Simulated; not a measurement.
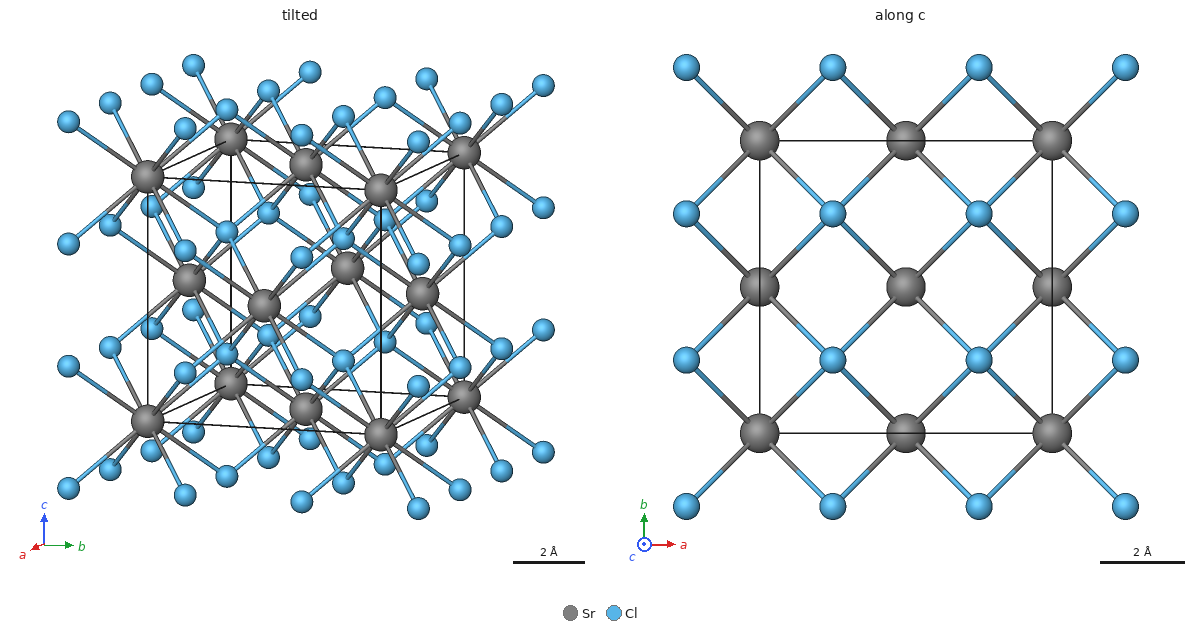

The figure gives a ball-and-stick picture of the atoms, viewed slightly off an axis and along the c axis. The conventional unit cell is drawn as a box. A few atoms beyond the faces are included.

SrCl$_{2}$, space group Fm-3m (No. 225), a = 7.00 Å, b = 7.00 Å, c = 7.00 Å, α = 90.00°, β = 90.00°, γ = 90.00°.

The calculation used G0W0 on PBE, plane waves, PAW, with an energy cutoff of 420 eV, k-points about 0.39 Å⁻¹ apart, no spin polarisation.

> What does the calculation say: metal or gapped?

An insulator with a GW gap of 7.51 eV on the k-mesh; by the Kohn–Sham levels that the GW step starts from, with a gap of 5.31 eV, indirect; the smallest direct gap is 5.51 eV.

The structure was taken from a structure as deposited in the Crystallography Open Database. Earlier steps of the study may have refined or changed the cell and positions. An electronic-structure calculation with the program was run on it.

Timing: the run behind this (3 atoms in its input) took 49 s on one NVIDIA H100 GPU, with 2 threads of AMD EPYC 7R13 (Zen 3). The host was shared, so the time is rough. The program was a development build.
